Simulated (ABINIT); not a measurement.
This input was run:

```
# Datasets: ground state, then fixed potential
ndtset 2

# Pseudopotentials
pp_dirpath "./"
pseudos "Ba.GGA_PBE-JTH.xml, H.GGA_PBE-JTH.xml"

# Structure
acell 4.4620250523 4.4620250524 6.05529259 Angstrom
rprim
     1.0000000000     0.0000000000     0.0000000000
    -0.5000000000     0.8660254038     0.0000000000
     0.0000000000     0.0000000000     1.0000000000
ntypat 2
znucl 56 1
natom 6
typat 1 1 2 2 2 2
xred
     0.3333333333     0.6666666667     0.2500000000
     0.6666666667     0.3333333333     0.7500000000
     0.0000000000     0.0000000000     0.0000000000
     0.0000000000     0.0000000000     0.5000000000
     0.6666666667     0.3333333333     0.2500000000
     0.3333333333     0.6666666667     0.7500000000

# Plane-wave basis
ecut 30.0
pawecutdg 52.0

# Exchange and correlation
ixc -497498
usekden 1
pawxcdev 0

# Bands and occupations
occopt 3
tsmear 0.00183747

# SCF cycle
nstep 100

# Output
iomode 3
prtwf 0
prteig 0
prtebands 0
enunit 1
prtden1 1
prtkden1 1
prtvha1 1
prtvclmb1 1
prtpot1 1

# Dataset 1
kptopt1 1
ngkpt1 7 7 5
nshiftk1 1
shiftk1 0.0 0.0 0.0
nband1 16
tolvrs1 1.0e-7

# Dataset 2: bands along G-M-K-G-A-L-H-A
iscf2 -2
getden2 1
getkden2 1
nband2 22
nbdbuf2 4
tolwfr2 1.0e-11
kptopt2 -7
ndivsm2 6
prteig2 1
kptbounds2
     0.0000000000     0.0000000000     0.0000000000
     0.5000000000     0.0000000000     0.0000000000
     0.3333333333     0.3333333333     0.0000000000
     0.0000000000     0.0000000000     0.0000000000
     0.0000000000     0.0000000000     0.5000000000
     0.5000000000     0.0000000000     0.5000000000
     0.3333333333     0.3333333333     0.5000000000
     0.0000000000     0.0000000000     0.5000000000
```

System: BaH₂, space group P6_3/mmc, 6 atoms in the cell.

Level of theory: r2SCAN, JTH PAW PBE v2.0, no spin polarisation, no spin-orbit coupling, 7×7×5 k mesh, 816 eV cutoff; code ABINIT 10.8.3 (patched build).

Predict the main features of the band structure. The path is Γ–M–K–Γ–A–L–H–A.

The material is gapped. The gap along this path is 2.15 eV and indirect, from the valence-band top at Γ to the conduction-band bottom at H; the smallest direct gap is 3.18 eV, between Γ and A. The top valence level at Γ is a single band, not degenerate (spin aside). The top valence band spans 1.7 eV and the lowest conduction band 1.7 eV. The direct gaps are 4.29 eV at L, 3.70 eV at H and 3.63 eV at A.

This set's barium file shifts pressures by 1.5 GPa and gaps by 0.1 eV against other sets. The PAW data sets were made with another functional. Spin-orbit coupling is left out, which matters for Ba. LDA, GGA and most meta-GGA functionals understate gaps. The usual form of BaH2 is orthorhombic (cotunnite).

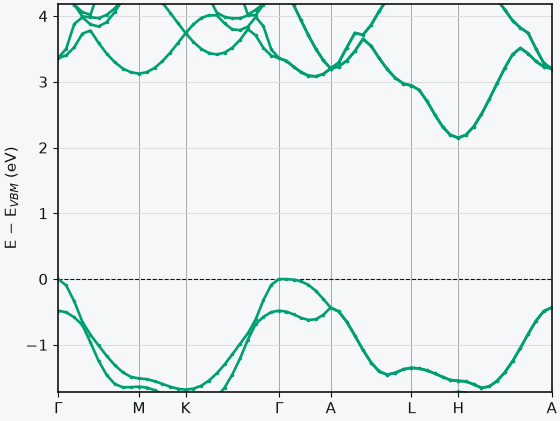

Band structure. Energies are counted from the top of the valence band. The path runs straight from each named point to the next.

Cost: the r2SCAN band structure behind this (6 atoms in its input) took 4 min of wall time on 4 MPI ranks of Intel Xeon Platinum 8375C (Ice Lake). Command: `mpirun --bind-to none -np 4 abinit run.abi > log 2>&1`. The host was shared with other jobs, which can slow a run.
